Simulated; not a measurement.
## NbN: a changed input and its effect

System: NbN (P-6m2, 2 atoms in the cell).
Method of run A: DFT with PBE, PAW plane waves, no spin polarisation.

The structure derives from an entry of the Crystallography Open Database. Text and figures count atoms from 1; the logs count them from 0 in places.

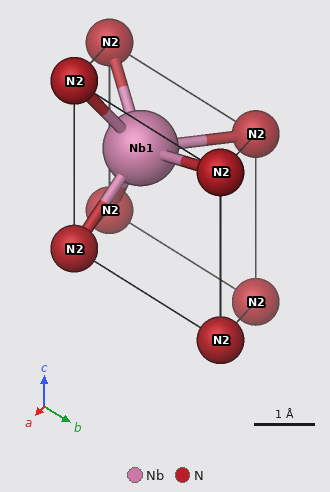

Figure 1. The starting structure (ball-and-stick view of the reduced cell, seen slightly off an axis; atoms are numbered from 1 in the order of the input).

## The input, run A
```yaml
crystal:
  lattice:
    - [1.460292, 2.529295, 0.0]
    - [-1.460292, 2.529295, 0.0]
    - [0.0, 0.0, 2.771575]
  atoms:
    - { symbol: Nb, position: [0.3333, 0.3334, 0.5] }
    - { symbol: "N", position: [0.0, 0.0, 0.0] }
  symmetry: { tolerance: 0.0003 }
kpoints:
  mp_grid: { grid: [7, 7, 6], shift: [0, 0, 0] }
magnetization:
  spin_polarized: false
scf:
  occupations: { method: fermi_dirac }
hamiltonian:
  pseudopotentials: { kind: paw }
  xc: pbe
basis:
  ecutwfc: 420
output:
  forces: true
  stress: true
  eigenvalues: true
  write_density: true
  write_potential: true
  elf: true
  volumetric_format: npy
relax:
  max_steps: 40
  cell: {}
```

Launched with:
```bash
dft run input.yaml --threads 1 --pin off --max-ram 2560MiB --backend cpu --events-out ev --progress --plain --runs-dir out
```

Hardware: 1 thread of an x86-64 CPU, shared host.

## Output, shortened to warnings, some set-up lines, iterations and results (run A)
```
Warning: the atoms were moved onto the symmetric positions of the space group found under crystal.symmetry.tolerance 3.0e-4 (fractional; no operation is sought that the atoms, as they stand in a round, miss by more than twice it, and no atom is moved by as much as it), and the run uses the moved positions. Before a round's move an operation carried an atom to 1.46e-4 Å from where it should land, …
Basis set: ecut = 420 eV, 405 PW (Γ), exchange–correlation on 40×40×40 points (8 copies of the dense FFT grid, shifted against one another)
Symmetry: 12 space group operations
k-points: 32 of 294 (time reversal used)
Initial density: superposition of atomic densities (neutral atoms: chi_scale 0, normalization atom), corrected by the library's trained network
[...]
SCF iter   1: F=—  HF=-4938.437629 eV  |F-HF|=—  |Δ(HF+E_count)|=         —  Δρ=8.37e-3  dr2=4.18e-3  ethr=1.77e-3  ⟨swp⟩=5.1  Hψ=2074  notcnv=0
SCF iter   2: F=—  HF=-4938.438861 eV  |F-HF|=—  |Δ(HF+E_count)|=   1.23e-3  Δρ=4.06e-3  dr2=8.65e-4  ethr=2.32e-5  ⟨swp⟩=2.0  Hψ=779  notcnv=0
SCF iter   3: F=—  HF=-4938.439614 eV  |F-HF|=—  |Δ(HF+E_count)|=   7.53e-4  Δρ=3.64e-4  dr2=9.09e-6  ethr=4.81e-6  ⟨swp⟩=2.7  Hψ=726  notcnv=0
SCF iter   4: F=—  HF=-4938.439631 eV  |F-HF|=—  |Δ(HF+E_count)|=   1.63e-5  Δρ=6.74e-5  dr2=2.60e-7  ethr=5.05e-8  ⟨swp⟩=2.4  Hψ=606  notcnv=0
SCF iter   5: F=-4938.439631 eV  HF=-4938.439631 eV  |F-HF|=3.16e-9  |Δ(HF+E_count)|=   2.92e-7  Δρ=7.17e-6  dr2=3.45e-9  ethr=1.44e-9  ⟨swp⟩=2.6  Hψ=664  notcnv=0
[... 55 lines ...]
SCF iter   5: F=-4938.564683 eV  HF=-4938.564683 eV  |F-HF|=9.09e-13  |Δ(HF+E_count)|=  1.82e-12  Δρ=8.61e-9  dr2=7.80e-15  ethr=1.00e-12  ⟨swp⟩=1.0  Hψ=416  notcnv=0
SCF iter   6: F=-4938.564683 eV  HF=-4938.564683 eV  |F-HF|=2.73e-12  |Δ(HF+E_count)|=    0.00e0  Δρ=3.02e-9  dr2=7.30e-16  ethr=1.00e-12  ⟨swp⟩=1.0  Hψ=416  notcnv=0
SCF iter   7: F=-4938.564683 eV  HF=-4938.564683 eV  |F-HF|=2.73e-12  |Δ(HF+E_count)|=  9.09e-13  Δρ=1.03e-9  dr2=1.13e-16  ethr=1.00e-12  ⟨swp⟩=2.0  Hψ=1101  notcnv=0
SCF 8 converged in 7 iterations: F = -4938.564683 eV  dr2 = 1.13e-16
relax step   8: F+E_penalty+E_count = -4938.56468271 eV  Δ(F+E_penalty+E_count) = -2.152e-5 eV  max|allowed force component| = 3.701e-17 eV/Å  Δτ_max = 0.0000 Å  P = +0.006 …
basis re-selected at this cell: Δ(F+E_penalty+E_count) = -2.152e-5 eV, ΔP = +0.001 GPa vs the last step (what re-selecting the basis moved, of the pressure what is left beyond the Pulay correction that the steps carried, after the strain that the cell walked since its last selection, with what the …
SCF converged after 7 iterations
Free energy (F): -4938.564683 eV
Harris-Foulkes:  -4938.564683 eV  (|F-HF|=2.73e-12)
Internal energy: -4938.556661 eV  (E = F + TS)
E sigma→0 (E₀):  -4938.560672 eV
Entropy (-TS):   -0.008021 eV (-4.011 meV/atom)
Fermi energy:    18.914662 eV
--- Per-component energies (eV) ---
  E_band       = -24.229587
  E_kinetic    = 526.714800
  E_local      = -756.394765  (includes V_loc(G=0)·N_el)
  E_nonlocal   = 162.952400
  E_hartree    = 229.551964
  E_xc         = -236.961667
  E_vxc        = -291.212689  (∫ρ·V_xc dr)
  E_paw        = -3199.744542  (= ΣΔE_a)
  E_vpaw       = -125.393360  (= ΣTr[D̂ρ^β])
  E_aug_tail   = 0.000098  (compensation charges beyond the density's cutoff)
  E_ewald      = -1664.674951
  E_smearing   = -0.008021  (= −TS)
  E_closure    = 0.000000  (closes the sum)
  Σ components = -4938.564683   (vs F -4938.564683, Δ=0.00e0)
--- Forces (eV/Å), atoms counted from 1 ---
  atom   1  Nb     0.00000000    -0.00000000    -0.00000000
  atom   2  N      0.00000000     0.00000000    -0.00000000
  max |Σ_I F_I| component: 2.22e-16 eV/Å
--- Stress (GPa, compression-positive) ---
        0.005376      -0.000000       0.000000
       -0.000000       0.005376      -0.000000
        0.000000      -0.000000       0.007970
  P = ⅓ Tr σ = 0.0062 GPa (0.062 kbar)
--- Relaxed structure (6 steps of the walk, 6 accepted, 2 SCFs on fresh bases) ---
  F+E_penalty+E_count = -4938.56468271 eV   max|allowed force component| = 3.701e-17 eV/Å   (the final SCF, on the basis selected at the relaxed cell)
  cell:  # Å, volume = 21.8992 Å³
    - [1.4816331894893948, 2.5662639623759573, 0.0]
    - [-1.4816331894893948, 2.5662639623759573, 0.0]
    - [0.0, 0.0, 2.879759312183646]
  atoms:
    - { symbol: Nb, position: [0.3333333333333333, 0.3333333333333333, 0.49999999999999994] }
    - { symbol: N, position: [-1.8502587699822937e-17, 2.3127387591831416e-17, 0.0] }
```

For run B the input was changed thus:
```diff
+  algorithm: density_mixing
-  xc: pbe
+  xc: rpbe
```

Predict how the results change.

The total energies belong to different methods, so their difference says nothing on which is more stable or more accurate. The volume per atom goes from 10.95 to 11.10 Å³. The functional changes from PBE to RPBE. The number of SCF iterations is the same.

## Output, shortened to warnings, some set-up lines, iterations and results (run B)
```
Warning: the atoms were moved onto the symmetric positions of the space group found under crystal.symmetry.tolerance 3.0e-4 (fractional; no operation is sought that the atoms, as they stand in a round, miss by more than twice it, and no atom is moved by as much as it), and the run uses the moved positions. Before a round's move an operation carried an atom to 1.46e-4 Å from where it should land, …
Basis set: ecut = 420 eV, 405 PW (Γ), exchange–correlation on 40×40×40 points (8 copies of the dense FFT grid, shifted against one another)
Symmetry: 12 space group operations
k-points: 32 of 294 (time reversal used)
Initial density: superposition of atomic densities (neutral atoms: chi_scale 0, normalization atom), corrected by the library's trained network
[...]
SCF iter   1: F=—  HF=-4946.685046 eV  |F-HF|=—  |Δ(HF+E_count)|=         —  Δρ=8.89e-3  dr2=5.28e-3  ethr=1.77e-3  ⟨swp⟩=5.0  Hψ=2067  notcnv=0
SCF iter   2: F=—  HF=-4946.687090 eV  |F-HF|=—  |Δ(HF+E_count)|=   2.04e-3  Δρ=4.30e-3  dr2=1.05e-3  ethr=2.93e-5  ⟨swp⟩=2.4  Hψ=806  notcnv=0
SCF iter   3: F=—  HF=-4946.688105 eV  |F-HF|=—  |Δ(HF+E_count)|=   1.01e-3  Δρ=4.20e-4  dr2=1.58e-5  ethr=5.84e-6  ⟨swp⟩=2.4  Hψ=634  notcnv=0
SCF iter   4: F=—  HF=-4946.688120 eV  |F-HF|=—  |Δ(HF+E_count)|=   1.54e-5  Δρ=7.93e-5  dr2=4.44e-7  ethr=8.75e-8  ⟨swp⟩=2.4  Hψ=664  notcnv=0
SCF iter   5: F=-4946.688121 eV  HF=-4946.688121 eV  |F-HF|=8.50e-9  |Δ(HF+E_count)|=   3.95e-7  Δρ=1.16e-5  dr2=8.65e-9  ethr=2.47e-9  ⟨swp⟩=2.6  Hψ=696  notcnv=0
[... 55 lines ...]
SCF iter   5: F=-4946.857135 eV  HF=-4946.857135 eV  |F-HF|=0.00e0  |Δ(HF+E_count)|=  1.82e-12  Δρ=2.42e-8  dr2=3.68e-14  ethr=1.00e-12  ⟨swp⟩=1.0  Hψ=416  notcnv=0
SCF iter   6: F=-4946.857135 eV  HF=-4946.857135 eV  |F-HF|=0.00e0  |Δ(HF+E_count)|=    0.00e0  Δρ=7.79e-9  dr2=4.58e-15  ethr=1.00e-12  ⟨swp⟩=1.0  Hψ=416  notcnv=0
SCF iter   7: F=-4946.857135 eV  HF=-4946.857135 eV  |F-HF|=9.09e-13  |Δ(HF+E_count)|=  1.82e-12  Δρ=2.52e-9  dr2=4.63e-16  ethr=1.00e-12  ⟨swp⟩=2.0  Hψ=1248  notcnv=0
SCF 8 converged in 7 iterations: F = -4946.857135 eV  dr2 = 4.63e-16
relax step   8: F+E_penalty+E_count = -4946.85713503 eV  Δ(F+E_penalty+E_count) = -3.923e-5 eV  max|allowed force component| = 1.249e-16 eV/Å  Δτ_max = 0.0000 Å  P = +0.007 …
basis re-selected at this cell: Δ(F+E_penalty+E_count) = -3.923e-5 eV, ΔP = +0.002 GPa vs the last step (what re-selecting the basis moved, of the pressure what is left beyond the Pulay correction that the steps carried, after the strain that the cell walked since its last selection, with what the …
SCF converged after 7 iterations
Free energy (F): -4946.857135 eV
Harris-Foulkes:  -4946.857135 eV  (|F-HF|=9.09e-13)
Internal energy: -4946.849324 eV  (E = F + TS)
E sigma→0 (E₀):  -4946.853229 eV
Entropy (-TS):   -0.007811 eV (-3.906 meV/atom)
Fermi energy:    18.704753 eV
--- Per-component energies (eV) ---
  E_band       = -27.853102
  E_kinetic    = 525.703854
  E_local      = -764.010999  (includes V_loc(G=0)·N_el)
  E_nonlocal   = 161.284208
  E_hartree    = 232.012568
  E_xc         = -237.053330
  E_vxc        = -290.903124  (∫ρ·V_xc dr)
  E_paw        = -3207.513518  (= ΣΔE_a)
  E_vpaw       = -123.952274  (= ΣTr[D̂ρ^β])
  E_aug_tail   = 0.000097  (compensation charges beyond the density's cutoff)
  E_ewald      = -1657.167984
  E_core_change = -0.104219  (= ΣΔE_core)
  E_smearing   = -0.007811  (= −TS)
  E_closure    = -0.000000  (closes the sum)
  Σ components = -4946.857135   (vs F -4946.857135, Δ=0.00e0)
--- Forces (eV/Å), atoms counted from 1 ---
  atom   1  Nb     0.00000000     0.00000000     0.00000000
  atom   2  N     -0.00000000    -0.00000000     0.00000000
  max |Σ_I F_I| component: 1.94e-16 eV/Å
--- Stress (GPa, compression-positive) ---
        0.006002       0.000000       0.000000
        0.000000       0.006002       0.000000
        0.000000       0.000000       0.009914
  P = ⅓ Tr σ = 0.0073 GPa (0.073 kbar)
--- Relaxed structure (6 steps of the walk, 6 accepted, 2 SCFs on fresh bases) ---
  F+E_penalty+E_count = -4946.85713503 eV   max|allowed force component| = 1.249e-16 eV/Å   (the final SCF, on the basis selected at the relaxed cell)
  cell:  # Å, volume = 22.1984 Å³
    - [1.4882852454835982, 2.577785661332711, 0.0]
    - [-1.4882852454835982, 2.577785661332711, 0.0]
    - [0.0, 0.0, 2.893069360194736]
  atoms:
    - { symbol: Nb, position: [0.3333333333333333, 0.3333333333333333, 0.5] }
    - { symbol: N, position: [-1.8502587699822937e-17, 2.3127387591831416e-17, 0.0] }
```

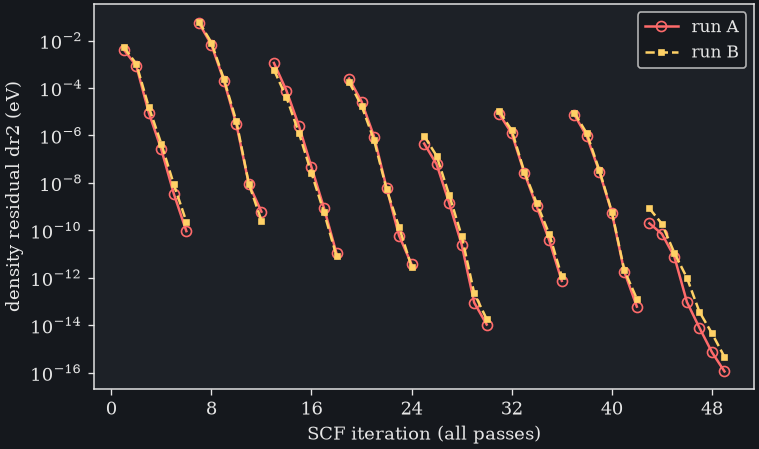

Figure 2. Convergence of the two runs: density residual dr2 against the SCF iteration. A break in a curve parts two SCF passes. Run A takes 49 iterations in all, and run B takes 49.

## The two runs side by side

| quantity | run A | run B |
| --- | --- | --- |
| outcome | converged | converged |
| free energy per atom (eV) | −2469.2823 | −2473.4286 |
| energy per atom, smearing taken to zero (eV) | −2469.2803 | −2473.4266 |
| pressure (GPa) | 0.01 | 0.01 |
| volume per atom (Å³) | 10.95 | 11.10 |
| largest force (eV/Å) | 0.000 | 0.000 |
| SCF iterations | 49 | 49 |
| irreducible k-points | 32 | 32 |
| wall time (shared host) | 12 s | 15 s |

For both runs: Warnings: the structure was made exactly symmetric.
